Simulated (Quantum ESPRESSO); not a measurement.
# AlGaP2 (P-4m2) in Quantum ESPRESSO: a series of runs, part 2 of 2

Quantum ESPRESSO 7.5.

## 4. Single point, PBEsol, 19.97 Å³/atom

Input file pw.in:

```
&CONTROL
  calculation = 'scf'
  prefix = 'pwscf'
  outdir = './tmp'
  pseudo_dir = './pseudo'
  tstress = .true.
  disk_io = 'nowf'
/
&SYSTEM
  ibrav = 0
  nat = 4
  ntyp = 3
  ecutwfc = 56
  ecutrho = 448
  nbnd = 24
  occupations = 'smearing'
  smearing = 'fd'
  degauss = 0.00367493
/
&ELECTRONS
  conv_thr = 8d-10
  electron_maxstep = 120
  mixing_beta = 0.5
/
ATOMIC_SPECIES
Ga    69.7230 ga_pbesol_v1.4.uspp.F.UPF
P     30.9738 p_pbesol_v1.5.uspp.F.UPF
Al    26.9815 al_pbesol_v1.uspp.F.UPF
CELL_PARAMETERS angstrom
   3.8395486567    0.0000000000    0.0000000000
   0.0000000000    3.8395486567    0.0000000000
   0.0000000000    0.0000000000    5.4189918892
ATOMIC_POSITIONS crystal
Ga     0.0000000000    0.0000000000    0.0000000000
P      0.5000000000    0.0000000000    0.7496088000
P      0.0000000000    0.5000000000    0.2503912000
Al     0.5000000000    0.5000000000    0.5000000000
K_POINTS automatic
7 7 5 0 0 0
```

On the command line:

```console
OMP_NUM_THREADS=1 mpirun -n 2 pw.x -nk 2 -in pw.in > pw.out
```

Run time: 50 s. Hardware: 2 MPI ranks of Intel Xeon Platinum 8375C at 2.90GHz (Ice Lake), shared host; peak memory 0.52 GiB.

The run converged. Its results:

```
Free energy            : -6160.0877 eV
Pressure               : 1.4 GPa
Band gap on the k mesh : 1.47 eV, indirect (least direct gap 1.52 eV)
```

Caveat: an odd mesh through Γ misses points on the zone boundary, where band edges often lie.

## 5. Single point, PBEsol, 20.38 Å³/atom

Changes to pw.in since step 4:

```diff
@@ -29,5 +29,5 @@
 CELL_PARAMETERS angstrom
-   3.8395486567    0.0000000000    0.0000000000
-   0.0000000000    3.8395486567    0.0000000000
-   0.0000000000    0.0000000000    5.4189918892
+   3.8654923400    0.0000000000    0.0000000000
+   0.0000000000    3.8654923400    0.0000000000
+   0.0000000000    0.0000000000    5.4556078100
 ATOMIC_POSITIONS crystal
```

On the command line:

```console
OMP_NUM_THREADS=1 mpirun -n 2 pw.x -nk 2 -in pw.in > pw.out
```

Wall time 55 s (2 MPI ranks of Intel Xeon Platinum 8375C at 2.90GHz (Ice Lake), shared host); peak memory 0.54 GiB.

It converged, with:

```
Free energy            : -6160.0927 eV
Pressure               : -0.4 GPa
Band gap on the k mesh : 1.51 eV, indirect (least direct gap 1.55 eV)
```

Caveat: an odd mesh through Γ misses points on the zone boundary, where band edges often lie.

## 6. Single point, PBEsol, 20.79 Å³/atom

Changes to pw.in since step 5:

```diff
@@ -29,5 +29,5 @@
 CELL_PARAMETERS angstrom
-   3.8654923400    0.0000000000    0.0000000000
-   0.0000000000    3.8654923400    0.0000000000
-   0.0000000000    0.0000000000    5.4556078100
+   3.8910923731    0.0000000000    0.0000000000
+   0.0000000000    3.8910923731    0.0000000000
+   0.0000000000    0.0000000000    5.4917387160
 ATOMIC_POSITIONS crystal
```

Potentials or basis: GBRV 1.5 PBEsol.

On the command line:

```console
OMP_NUM_THREADS=1 mpirun -n 2 pw.x -nk 2 -in pw.in > pw.out
```

Run time: 62 s. Hardware: 2 MPI ranks of Intel Xeon Platinum 8375C at 2.90GHz (Ice Lake), shared host; peak memory 0.54 GiB.

Results (log left out):

```yaml
Free_energy: -6160.0806 eV
Pressure: -2.0 GPa
Band_gap_on_the_k_mesh: 1.54 eV, indirect (least direct gap 1.58 eV)
```

Caveat: an odd mesh through Γ misses points on the zone boundary, where band edges often lie.

## 7. Single point, PBEsol, 21.19 Å³/atom

Changes to pw.in since step 6:

```diff
@@ -29,5 +29,5 @@
 CELL_PARAMETERS angstrom
-   3.8910923731    0.0000000000    0.0000000000
-   0.0000000000    3.8910923731    0.0000000000
-   0.0000000000    0.0000000000    5.4917387160
+   3.9163599147    0.0000000000    0.0000000000
+   0.0000000000    3.9163599147    0.0000000000
+   0.0000000000    0.0000000000    5.5274003563
 ATOMIC_POSITIONS crystal
```

On the command line:

```console
OMP_NUM_THREADS=1 mpirun -n 2 pw.x -nk 2 -in pw.in > pw.out
```

It took 59 s on 2 MPI ranks of Intel Xeon Platinum 8375C at 2.90GHz (Ice Lake), shared host; peak memory 0.54 GiB.

It converged, with:

```
Free energy            : -6160.0531 eV
Pressure               : -3.4 GPa
Band gap on the k mesh : 1.57 eV, indirect (least direct gap 1.62 eV)
```

Caveat: an odd mesh through Γ misses points on the zone boundary, where band edges often lie.

## 8. Single point, PBEsol, 21.60 Å³/atom

Changes to pw.in since step 7:

```diff
@@ -29,5 +29,5 @@
 CELL_PARAMETERS angstrom
-   3.9163599147    0.0000000000    0.0000000000
-   0.0000000000    3.9163599147    0.0000000000
-   0.0000000000    0.0000000000    5.5274003563
+   3.9413055548    0.0000000000    0.0000000000
+   0.0000000000    3.9413055548    0.0000000000
+   0.0000000000    0.0000000000    5.5626076772
 ATOMIC_POSITIONS crystal
```

On the command line:

```console
OMP_NUM_THREADS=1 mpirun -n 2 pw.x -nk 2 -in pw.in > pw.out
```

Run time: 46 s. Hardware: 2 MPI ranks of Intel Xeon Platinum 8375C at 2.90GHz (Ice Lake), shared host; peak memory 0.5 GiB.

It converged, with:

| Item | Value |
| --- | --- |
| Free energy | -6160.0118 eV |
| Pressure | -4.7 GPa |
| Band gap on the k mesh | 1.59 eV, indirect (least direct gap 1.60 eV) |

Caveat: an odd mesh through Γ misses points on the zone boundary, where band edges often lie.

## 9. Equation of state, PBEsol

Potentials or basis: GBRV 1.5 PBEsol.

No new run: the results of the series are fitted here.

What came out:

* Equilibrium volume: 20.29 Å³/atom
* Bulk modulus at fixed shape and positions: 86 GPa
* Pressure derivative of the bulk modulus: 4.3

Energy against volume, from the lowest point:
```tsv
volume (Å³/atom)	energy (meV/atom)
19.157	18.64
19.564	7.30
19.972	1.26
20.379	0.00
20.787	3.02
21.195	9.90
21.602	20.24
```

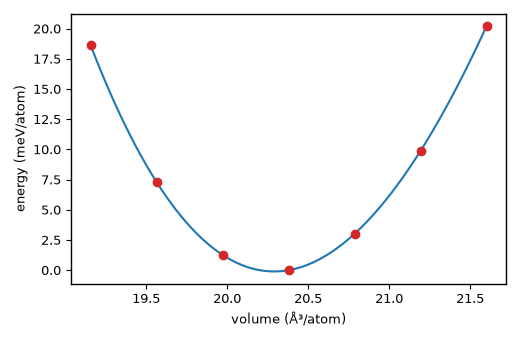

E(V) and its fit.

Caveat: the cell was scaled at fixed shape and fractional positions, which overstates the stiffness of a crystal with free parameters, most of all of layers and chains.
